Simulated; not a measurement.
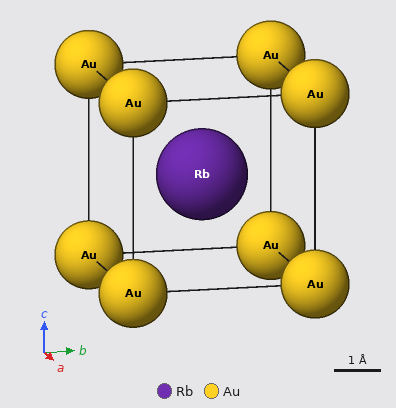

Shown here is a spheres-only view of the crystal, taken slightly off an axis. The conventional unit cell is outlined; an atom on or near a face, edge or corner is repeated at each equivalent position.

RbAu, space group P4/mmm (No. 123), a = 4.100 Å, b = 4.100 Å, c = 4.267 Å, α = 90.00°, β = 90.00°, γ = 90.00°. Provenance: a structure listed in the Materials Project. The cell was then strained or its atoms displaced on purpose. It went into a calculation with the program.

This one geometry was computed with an electronic-structure code (DFT, plane waves, PAW) at three levels of theory: PBE, r2SCAN and HSE06. It was relaxed with r2SCAN and then strained.

> How does the band gap change with the level of theory?

PBE: a gap of 0.25 eV, indirect; HSE06: a gap of 0.37 eV, indirect; r2SCAN: a gap of 0.55 eV, indirect.

> Collect the results in a table.

| level | cutoff (eV) | k-mesh of the run's cell | gap (eV) | pressure (GPa) |
| --- | --- | --- | --- | --- |
| PBE | 420 | 6×6×6 | 0.25 | 0.4 |
| r2SCAN | 500 | 6×6×6 | 0.55 | -0.6 |
| HSE06 | 420 | 4×4×4 | 0.37 | 0.6 |

Gaps are taken on the k-mesh or band path of each run.

Wall times with 2 atoms in the input: PBE single point, 0.87 s; r2SCAN single point, 2 s; HSE06 single point, 15 s. They ran on 4 threads of Arm Neoverse V2. This isn't a like-for-like benchmark. The hosts were shared with other jobs. The program was a development build.
